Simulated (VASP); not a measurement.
# TiNi: 7 runs along one coordinate

System: TiNi (Pm-3m, 2 atoms in the cell).
Method: Kohn-Sham DFT of a periodic cell, PBE, VASP PAW PBE potentials, recommended, spin-polarised (VASP 6.6.1).

The 7 runs differ only in the geometry, by an even scaling of the cell at fixed fractional positions. The structure derives from a Materials Project entry.

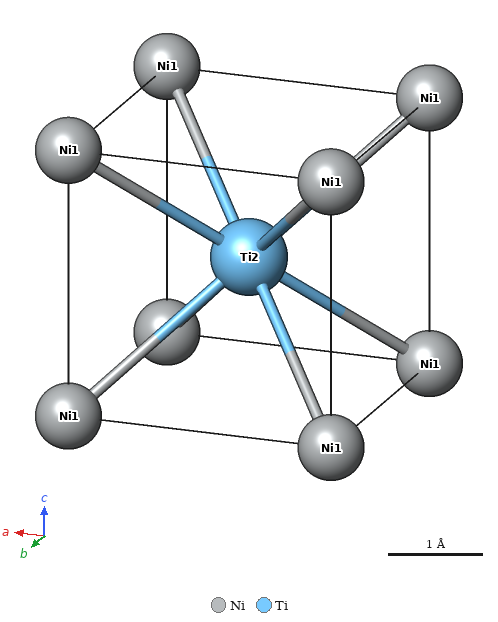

Figure 1. The structure of run 4 (ball-and-stick view of the cell of the calculation, seen at an oblique angle; atoms are numbered from 1 in the order of the input).

## INCAR of run 4
```
SYSTEM = TiNi
PREC = Accurate
ENCUT = 520
EDIFF = 1E-7
ISMEAR = -1
SIGMA = 0.05
LREAL = .FALSE.
LASPH = .TRUE.
NELM = 120
ALGO = Normal
ISIF = 2
LWAVE = .FALSE.
LCHARG = .FALSE.
ISPIN = 2
MAGMOM = 1 1
LORBIT = 11
LMAXMIX = 4
GGA = PE
NBANDS = 22
```

## KPOINTS of run 4
```
Automatic mesh
0
G
  9 9 9
  0 0 0
```

## POSCAR of run 4
```
TiNi
1.0
    2.9880661300      0.0000000000      0.0000000000
    0.0000000000      2.9880661300      0.0000000000
    0.0000000000      0.0000000000      2.9880661300
Ni Ti
1 1
Direct
    0.0000000000      0.0000000000      0.0000000000
    0.5000000000      0.5000000000      0.5000000000
```

Command:
```bash
cat potpaw_PBE.64/Ni/POTCAR potpaw_PBE.64/Ti_sv/POTCAR > POTCAR
mpirun -np 1 vasp_std > vasp.out
```

Run 3 has the same physical settings and fractional positions; its lattice vectors (Å) are:
```
   2.968011    0.000000    0.000000
   0.000000    2.968011    0.000000
   0.000000    0.000000    2.968011
```

## Results, with one run withheld

| run | volume per atom (Å³) | free energy per atom, from the lowest run given (meV) | pressure (GPa) |
| --- | --- | --- | --- |
| 1 | 12.539 | 50.21 | 15.72 |
| 2 | 12.806 | 27.73 | 11.26 |
| 3 | 13.073 | ? | ? |
| 4 | 13.340 | 3.29 | 3.62 |
| 5 | 13.606 | 0.00 | 0.32 |
| 6 | 13.873 | 1.90 | −2.64 |
| 7 | 14.140 | 8.49 | −5.31 |

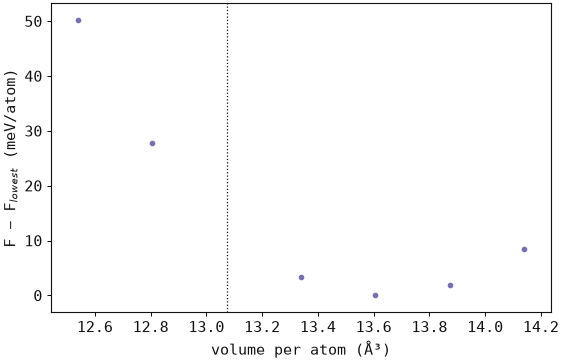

Figure 2. Free energy per atom of the runs given; the dotted line marks run 3.

What should run 3 give?

A cubic polynomial in V^(−2/3) (the Birch–Murnaghan form), fitted to the 6 runs given, misses them by under 0.01 meV per atom. With x = V^(−2/3) − 0.17757 Å⁻², it reads F = 2.7577 + 2343.1 x + 4.9258e+05 x² + 2.6599e+05 x³ (meV per atom). At run 3 it gives 12.32 meV per atom, and the run itself gives 12.32. The slope of the fit gives a pressure −dF/dV of 7.27 GPa there, and the run prints 7.25 GPa. The fit has its minimum at 13.638 Å³ per atom, where V d²F/dV² gives 157 GPa: the bulk modulus at this level, since symmetry fixes the shape and the positions.

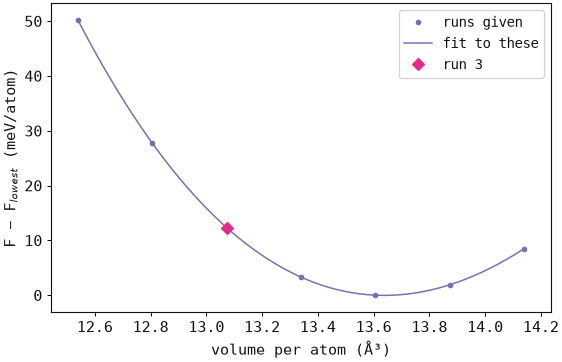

Figure 3. The fit and the withheld run.

## OSZICAR and lines of OUTCAR (run 3)
```
N       E                     dE             d eps       ncg     rms          rms(c)
DAV:   1     0.175543238167E+03    0.17554E+03   -0.10377E+04  3288   0.132E+03
DAV:   2    -0.575217451504E+00   -0.17612E+03   -0.16831E+03  3110   0.316E+02
DAV:   3    -0.153511156411E+02   -0.14776E+02   -0.14342E+02  4492   0.878E+01
DAV:   4    -0.160318821556E+02   -0.68077E+00   -0.67889E+00  3434   0.152E+01
DAV:   5    -0.160477975112E+02   -0.15915E-01   -0.15913E-01  3762   0.233E+00    0.147E+01
DAV:   6    -0.146455954988E+02    0.14022E+01   -0.86211E+00  3514   0.438E+01    0.823E+00
DAV:   7    -0.154351144405E+02   -0.78952E+00   -0.11337E+01  3764   0.366E+01    0.168E+01
DAV:   8    -0.139982177354E+02    0.14369E+01   -0.86303E+00  3540   0.255E+01    0.176E+00
DAV:   9    -0.140034295570E+02   -0.52118E-02   -0.17212E-01  4312   0.438E+00    0.148E+00
DAV:  10    -0.140030507554E+02    0.37880E-03   -0.22383E-02  3542   0.149E+00    0.882E-01
DAV:  11    -0.139998884799E+02    0.31623E-02   -0.67594E-03  4214   0.899E-01    0.311E-01
DAV:  12    -0.139995371237E+02    0.35136E-03   -0.10973E-03  4340   0.305E-01    0.134E-01
DAV:  13    -0.139994440042E+02    0.93120E-04   -0.33788E-04  4138   0.158E-01    0.371E-02
DAV:  14    -0.139994321831E+02    0.11821E-04   -0.26563E-05  4094   0.423E-02    0.211E-02
DAV:  15    -0.139994307124E+02    0.14707E-05   -0.19096E-06  4000   0.122E-02    0.105E-02
DAV:  16    -0.139994308800E+02   -0.16758E-06   -0.15504E-06  4146   0.133E-02    0.292E-03
DAV:  17    -0.139994307606E+02    0.11942E-06   -0.28432E-07  3412   0.468E-03    0.121E-03
DAV:  18    -0.139994308105E+02   -0.49911E-07   -0.40231E-08  1792   0.157E-03
   1 F= -.13999431E+02 E0= -.13984958E+02  d E =-.289464E-01  mag=     0.0010
[... from OUTCAR:]
  free energy    TOTEN  =       -13.99943081 eV
  energy without entropy =      -13.97048437  energy(sigma->0) =      -13.98495759
 E-fermi :   9.9167     XC(G=0): -12.6103     alpha+bet :-17.5949
  free  energy   TOTEN  =       -13.9994308105 eV
  energy  without entropy=      -13.9704843658  energy(sigma->0) =      -13.98495759
```

Wall times with 2 atoms in the input: PBE single point, 22 s; PBE equation of state (6 runs), 26 to 32 s each. They ran on one MPI rank of AMD EPYC 9R45 (Zen 5). This isn't a like-for-like benchmark. The hosts were shared with other jobs, which can slow a run.
